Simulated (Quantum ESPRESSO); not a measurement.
## Run report: MoS$_{2}$, single-point calculation (part 1 of 2)

The run: single-point calculation of MoS$_{2}$ (P-3m1, 6 atoms in the cell). Method and program: Kohn-Sham DFT of a periodic cell, LDA, GBRV 1.5 LDA, no spin polarisation (Quantum ESPRESSO 7.5).

The structure derives from a Materials Project entry. The volume is scaled by 0.94.

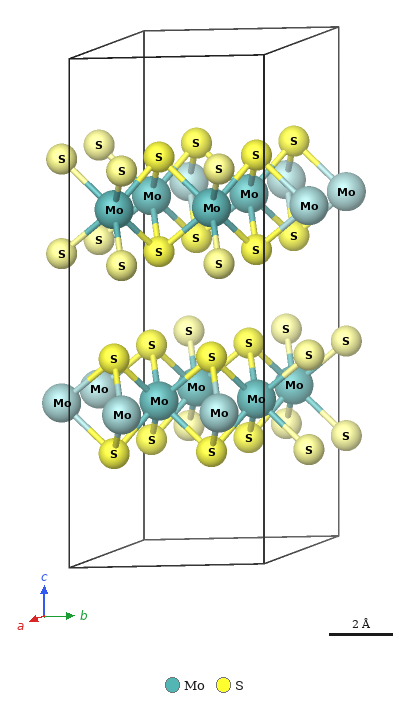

The structure as given in the input (ball-and-stick view of the 2 × 2 repeat of the cell, with the vacuum cut short, seen slightly off an axis; neighbours outside the cell are drawn fainter). An atom can appear more than once, as a periodic image. Near neighbours in the periodic cell (some may lie outside the picture): Mo has 6 S at 2.36 Å; S has 3 Mo at 2.36 Å.

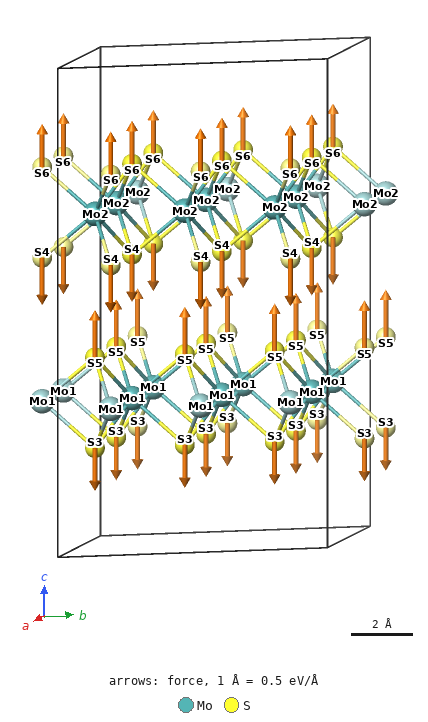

Forces on the atoms as orange arrows (ball-and-stick view of the 2 × 3 repeat of the cell, with the vacuum cut short, seen slightly off an axis; neighbours outside the cell are drawn fainter; atoms are numbered from 1 in the order of the input); the smallest are left out. The largest act on S4, S5 (0.79 eV/Å); S3, S6 (0.72 eV/Å). The geometry is not a stationary point of this energy.

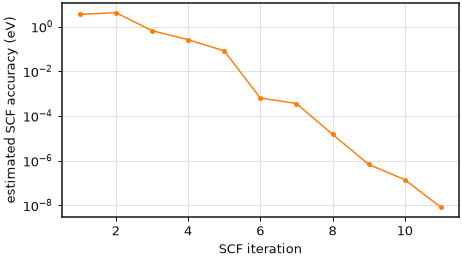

Convergence of the self-consistent field: estimated SCF accuracy against the iteration. The field takes 11 iterations in all.

The input that produced these results follows, with the program's output.

**The input**
```
&CONTROL
  calculation = 'scf'
  prefix = 'pwscf'
  outdir = './tmp'
  pseudo_dir = './pseudo'
  tprnfor = .true.
  tstress = .true.
  disk_io = 'nowf'
/
&SYSTEM
  ibrav = 0
  nat = 6
  ntyp = 2
  ecutwfc = 45
  ecutrho = 360
  nbnd = 36
  occupations = 'smearing'
  smearing = 'fd'
  degauss = 0.00367493
/
&ELECTRONS
  conv_thr = 1.2d-09
  electron_maxstep = 120
  mixing_beta = 0.5
/
ATOMIC_SPECIES
Mo    95.9500 mo_lda_v1.uspp.F.UPF
S     32.0600 s_lda_v1.4.uspp.F.UPF
CELL_PARAMETERS angstrom
   3.1195325729    0.0000000000    0.0000000000
  -1.5597662865    2.7015944561    0.0000000000
   0.0000000000    0.0000000000   21.2281547802
ATOMIC_POSITIONS crystal
Mo     0.3333333333    0.6666666667    0.8511602300
Mo     0.6666666667    0.3333333333    0.1488397700
S      0.6666666667    0.3333333333    0.7796253900
S      0.3333333333    0.6666666667    0.0772510000
S      0.6666666667    0.3333333333    0.9227490000
S      0.3333333333    0.6666666667    0.2203746100
K_POINTS automatic
10 10 2 0 0 0
```

Run as:
```bash
OMP_NUM_THREADS=1 mpirun -n 2 pw.x -nk 2 -in pw.in > pw.out
```

**What the program printed**
```
This program is part of the open-source Quantum ESPRESSO suite
     for quantum simulation of materials; please cite
         "P. Giannozzi et al., J. Phys.:Condens. Matter 21 395502 (2009);
         "P. Giannozzi et al., J. Phys.:Condens. Matter 29 465901 (2017);
         "P. Giannozzi et al., J. Chem. Phys. 152 154105 (2020);
          URL
     in publications or presentations arising from this work. More details at

     Message from routine setup:
     using ibrav=0 with symmetry is DISCOURAGED, use correct ibrav instead

     K-points division:     npool     =       2
     Subspace diagonalization in iterative solution of the eigenvalue problem:
     a serial algorithm will be used

     G-vector sticks info
     --------------------
     sticks:   dense  smooth     PW     G-vecs:    dense   smooth      PW
     Sum         859     433    121               139209    49359    8051

     Using Slab Decomposition

     bravais-lattice index     =            0
     lattice parameter (alat)  =       5.8951  a.u.
     unit-cell volume          =    1207.3092 (a.u.)^3
     number of atoms/cell      =            6
     number of atomic types    =            2
     number of electrons       =        52.00
     number of Kohn-Sham states=           36
     kinetic-energy cutoff     =      45.0000  Ry
     charge density cutoff     =     360.0000  Ry
     scf convergence threshold =      1.2E-09
     mixing beta               =       0.5000
     number of iterations used =            8  plain     mixing
     Exchange-correlation=  SLA  PZ   NOGX NOGC
                           (   1   1   0   0   0   0   0)

     celldm(1)=   5.895062  celldm(2)=   0.000000  celldm(3)=   0.000000
     celldm(4)=   0.000000  celldm(5)=   0.000000  celldm(6)=   0.000000

     crystal axes: (cart. coord. in units of alat)
               a(1) = (   1.000000   0.000000   0.000000 )
               a(2) = (  -0.500000   0.866025   0.000000 )
               a(3) = (   0.000000   0.000000   6.804915 )

     reciprocal axes: (cart. coord. in units 2 pi/alat)
               b(1) = (  1.000000  0.577350 -0.000000 )
               b(2) = (  0.000000  1.154701  0.000000 )
               b(3) = (  0.000000 -0.000000  0.146953 )

     PseudoPot. # 1 for Mo read from file:
     mo_lda_v1.uspp.F.UPF
     Pseudo is Ultrasoft + core correction, Zval = 14.0
     Generated by new atomic code, or converted to UPF format
     Using radial grid of  889 points,  6 beta functions with:
                l(1) =   0
                l(2) =   0
                l(3) =   1
                l(4) =   1
                l(5) =   2
                l(6) =   2
     Q(r) pseudized with  6 coefficients,  rinner =    1.000   1.000   1.000
                                                       1.000   1.000

     PseudoPot. # 2 for S  read from file:
     s_lda_v1.4.uspp.F.UPF
     Pseudo is Ultrasoft + core correction, Zval =  6.0
     Generated by new atomic code, or converted to UPF format
     Using radial grid of  907 points,  6 beta functions with:
                l(1) =   0
                l(2) =   0
                l(3) =   1
                l(4) =   1
                l(5) =   2
                l(6) =   2
     Q(r) pseudized with  8 coefficients,  rinner =    1.300   1.300   1.300
                                                       1.300   1.300

     atomic species   valence    mass     pseudopotential
     Mo               14.00    95.95000     Mo( 1.00)
     S                 6.00    32.06000     S ( 1.00)

     12 Sym. Ops., with inversion, found

   Cartesian axes

     site n.     atom                  positions (alat units)
         1        Mo     tau(   1) = (  -0.0000000   0.5773503   5.7920732  )
         2        Mo     tau(   2) = (   0.5000000   0.2886751   1.0128420  )
         3        S      tau(   3) = (   0.5000000   0.2886751   5.3052847  )
         4        S      tau(   4) = (  -0.0000000   0.5773503   0.5256865  )
         5        S      tau(   5) = (   0.5000000   0.2886751   6.2792287  )
         6        S      tau(   6) = (  -0.0000000   0.5773503   1.4996305  )

     number of k points=    28  Fermi-Dirac smearing, width (Ry)=  0.0037
                       cart. coord. in units 2pi/alat
        k(    1) = (   0.0000000   0.0000000   0.0000000), wk =   0.0100000
        k(    2) = (   0.0000000   0.0000000  -0.0734763), wk =   0.0100000
        k(    3) = (   0.0000000   0.1154701   0.0000000), wk =   0.0600000
        k(    4) = (   0.0000000   0.1154701  -0.0734763), wk =   0.0600000
        k(    5) = (   0.0000000   0.2309401   0.0000000), wk =   0.0600000
        k(    6) = (   0.0000000   0.2309401  -0.0734763), wk =   0.0600000
        k(    7) = (   0.0000000   0.3464102   0.0000000), wk =   0.0600000
        k(    8) = (   0.0000000   0.3464102  -0.0734763), wk =   0.0600000
        k(    9) = (   0.0000000   0.4618802   0.0000000), wk =   0.0600000
        k(   10) = (   0.0000000   0.4618802  -0.0734763), wk =   0.0600000
        k(   11) = (   0.0000000  -0.5773503   0.0000000), wk =   0.0300000
        k(   12) = (   0.0000000  -0.5773503  -0.0734763), wk =   0.0300000
        k(   13) = (   0.1000000   0.1732051   0.0000000), wk =   0.0600000
        k(   14) = (   0.1000000   0.1732051  -0.0734763), wk =   0.0600000
        k(   15) = (   0.1000000   0.2886751   0.0000000), wk =   0.1200000
        k(   16) = (   0.1000000   0.2886751  -0.0734763), wk =   0.1200000
        k(   17) = (   0.1000000   0.4041452   0.0000000), wk =   0.1200000
        k(   18) = (   0.1000000   0.4041452  -0.0734763), wk =   0.1200000
        k(   19) = (   0.1000000   0.5196152   0.0000000), wk =   0.1200000
        k(   20) = (   0.1000000   0.5196152  -0.0734763), wk =   0.1200000
        k(   21) = (   0.2000000   0.3464102   0.0000000), wk =   0.0600000
        k(   22) = (   0.2000000   0.3464102  -0.0734763), wk =   0.0600000
        k(   23) = (   0.2000000   0.4618802   0.0000000), wk =   0.1200000
        k(   24) = (   0.2000000   0.4618802  -0.0734763), wk =   0.1200000
        k(   25) = (   0.2000000   0.5773503   0.0000000), wk =   0.0600000
        k(   26) = (   0.2000000   0.5773503  -0.0734763), wk =   0.0600000
        k(   27) = (   0.3000000   0.5196152   0.0000000), wk =   0.0600000
        k(   28) = (   0.3000000   0.5196152  -0.0734763), wk =   0.0600000

     Dense  grid:   139209 G-vectors     FFT dimensions: (  36,  36, 243)

     Smooth grid:    49359 G-vectors     FFT dimensions: (  25,  25, 180)

     Initial potential from superposition of free atoms

     starting charge      51.9982, renormalised to      52.0000

     negative rho (up, down):  6.789E-04 0.000E+00
     Starting wfcs are   42 randomized atomic wfcs

     Self-consistent Calculation

     iteration #  1     ecut=    45.00 Ry     beta= 0.50
     Davidson diagonalization with overlap
     ethr =  1.00E-02,  avg # of iterations =  4.5

     Threshold (ethr) on eigenvalues was too large:
     Diagonalizing with lowered threshold

     Davidson diagonalization with overlap
     ethr =  3.93E-04,  avg # of iterations =  4.5

     negative rho (up, down):  7.116E-04 0.000E+00

     total energy              =    -375.70639547 Ry
     estimated scf accuracy    <       0.25949440 Ry

     iteration #  2     ecut=    45.00 Ry     beta= 0.50
     Davidson diagonalization with overlap
     ethr =  4.99E-04,  avg # of iterations =  6.3

     negative rho (up, down):  7.350E-04 0.000E+00

     total energy              =    -375.71511811 Ry
     estimated scf accuracy    <       0.30507767 Ry

     iteration #  3     ecut=    45.00 Ry     beta= 0.50
     Davidson diagonalization with overlap
     ethr =  4.99E-04,  avg # of iterations =  2.2

     negative rho (up, down):  7.320E-04 0.000E+00

     total energy              =    -375.77460742 Ry
     estimated scf accuracy    <       0.04858883 Ry

     iteration #  4     ecut=    45.00 Ry     beta= 0.50
     Davidson diagonalization with overlap
     ethr =  9.34E-05,  avg # of iterations =  2.3

     negative rho (up, down):  7.309E-04 0.000E+00

     total energy              =    -375.77863510 Ry
     estimated scf accuracy    <       0.01930302 Ry

     iteration #  5     ecut=    45.00 Ry     beta= 0.50
     Davidson diagonalization with overlap
     ethr =  3.71E-05,  avg # of iterations =  3.7

     negative rho (up, down):  7.431E-04 0.000E+00

     total energy              =    -375.78157287 Ry
     estimated scf accuracy    <       0.00599142 Ry

     iteration #  6     ecut=    45.00 Ry     beta= 0.50
     Davidson diagonalization with overlap
     ethr =  1.15E-05,  avg # of iterations =  2.9

     negative rho (up, down):  7.424E-04 0.000E+00

     total energy              =    -375.78213981 Ry
     estimated scf accuracy    <       0.00004680 Ry

     iteration #  7     ecut=    45.00 Ry     beta= 0.50
     Davidson diagonalization with overlap
     ethr =  9.00E-08,  avg # of iterations =  8.0

     negative rho (up, down):  7.423E-04 0.000E+00

     total energy              =    -375.78222766 Ry
     estimated scf accuracy    <       0.00002681 Ry

     iteration #  8     ecut=    45.00 Ry     beta= 0.50
     Davidson diagonalization with overlap
     ethr =  5.15E-08,  avg # of iterations =  2.0

     negative rho (up, down):  7.425E-04 0.000E+00

     total energy              =    -375.78223151 Ry
     estimated scf accuracy    <       0.00000109 Ry

     iteration #  9     ecut=    45.00 Ry     beta= 0.50
     Davidson diagonalization with overlap
     ethr =  2.09E-09,  avg # of iterations =  4.8

     negative rho (up, down):  7.426E-04 0.000E+00

     total energy              =    -375.78223216 Ry
     estimated scf accuracy    <       0.00000005 Ry

     iteration # 10     ecut=    45.00 Ry     beta= 0.50
     Davidson diagonalization with overlap
     ethr =  1.01E-10,  avg # of iterations =  4.7

     negative rho (up, down):  7.425E-04 0.000E+00

     total energy              =    -375.78223220 Ry
     estimated scf accuracy    <       0.00000001 Ry

     iteration # 11     ecut=    45.00 Ry     beta= 0.50
     Davidson diagonalization with overlap
     ethr =  2.13E-11,  avg # of iterations =  2.6

     negative rho (up, down):  7.425E-04 0.000E+00

     End of self-consistent calculation

          k = 0.0000 0.0000 0.0000 (  6205 PWs)   bands (ev):

   -57.1026 -57.1026 -31.3687 -31.3687 -31.0825 -31.0825 -31.0825 -31.0825
   -10.9146 -10.8328  -9.4169  -9.2708  -2.6412  -2.2577   0.6666   0.6666
     0.6695   0.6695   1.2429   1.8990   1.8990   1.9107   1.9107   2.1565
     3.3466   3.9682   6.4800   6.4800   6.4867   6.4867   6.8430   6.8430
     6.8950   6.8950   8.9726   9.3986

          k = 0.0000 0.0000-0.0735 (  6170 PWs)   bands (ev):

   -57.1026 -57.1025 -31.3687 -31.3687 -31.0825 -31.0825 -31.0825 -31.0825
   -10.9146 -10.8328  -9.4169  -9.2708  -2.6412  -2.2577   0.6666   0.6666
     0.6695   0.6695   1.2429   1.8990   1.8990   1.9107   1.9107   2.1565
     3.3466   3.9682   6.4801   6.4801   6.4867   6.4867   6.8430   6.8430
     6.8950   6.8950   8.9767   9.3832

          k = 0.0000 0.1155 0.0000 (  6155 PWs)   bands (ev):
```

Time and hardware: the LDA single point behind this (6 atoms in its input) took 89 s of wall time on 2 MPI ranks of Arm Neoverse V1. The host was shared with other jobs, which can slow a run.
